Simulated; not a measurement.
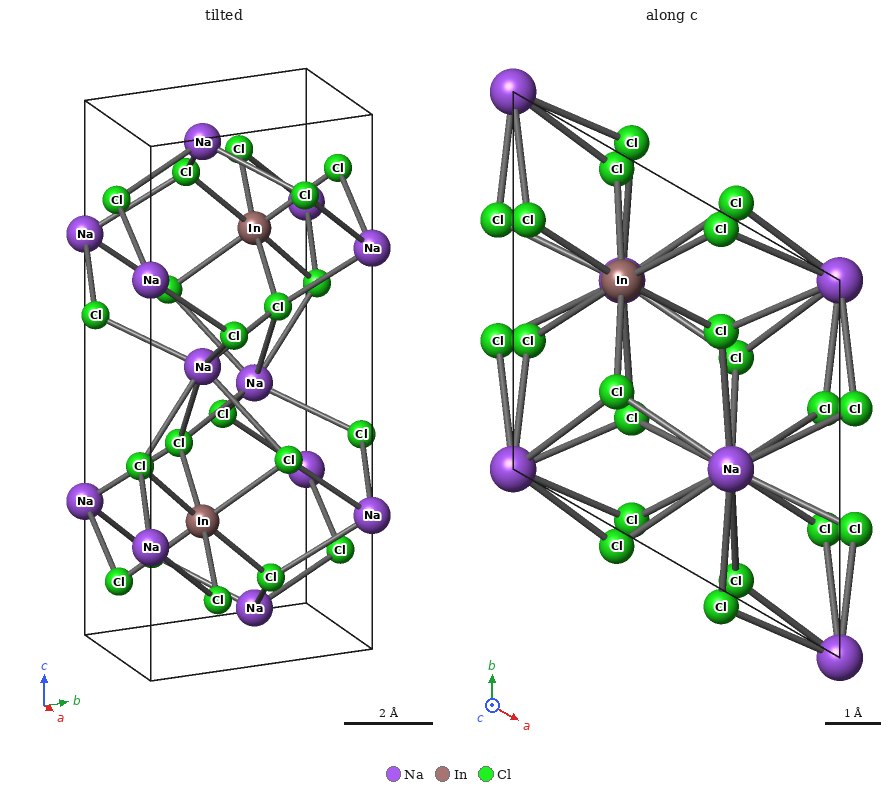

Ball-and-stick representation of a periodic structure, projected slightly off an axis and along the c axis. The parallelepiped is the conventional unit cell.

Size of the cell: a = 6.892 Å, b = 6.892 Å, c = 12.395 Å, α = 90.00°, β = 90.00°, γ = 120.00°.

Pairs joined by sticks: Cl–In up to 3.17 Å, Cl–Na up to 3.46 Å (cut-off distances).

**Find the formula by counting the atoms in the cell.**

Na3InCl6. The cell holds 6 Na, 2 In, 12 Cl, counting shared atoms by their share.

**Space group?**

P-31c (No. 163), with Na on 4f, Na on 2a, In on 2d and Cl on 12i.

**Describe the environment of the In atoms.**

Each In has six Cl in an octahedral arrangement at about 2.5 Å.

**What are the neighbours of Cl?**

Each Cl has three Na and one In (about 2.7 to 2.9 Å to Na, 2.5 Å to In).

**Describe the connectivity.**

With all bonds counted the structure is a three-dimensional framework. Leaving out the bonds to Na, what remains is separate InCl6 groups.

It goes back to a structure listed in the Materials Project. Earlier steps of the study may have refined or changed the cell and positions. It went into a calculation with the program.

The run behind this (20 atoms in its input) took 76 s of wall time on one thread of Intel Xeon Platinum 8488C (Sapphire Rapids). Command: `dft run input.yaml --threads 1 --pin off --max-ram 2560MiB --backend cpu --events-out ev --progress --plain --runs-dir out`. The host was shared with other jobs. The program was a development build.
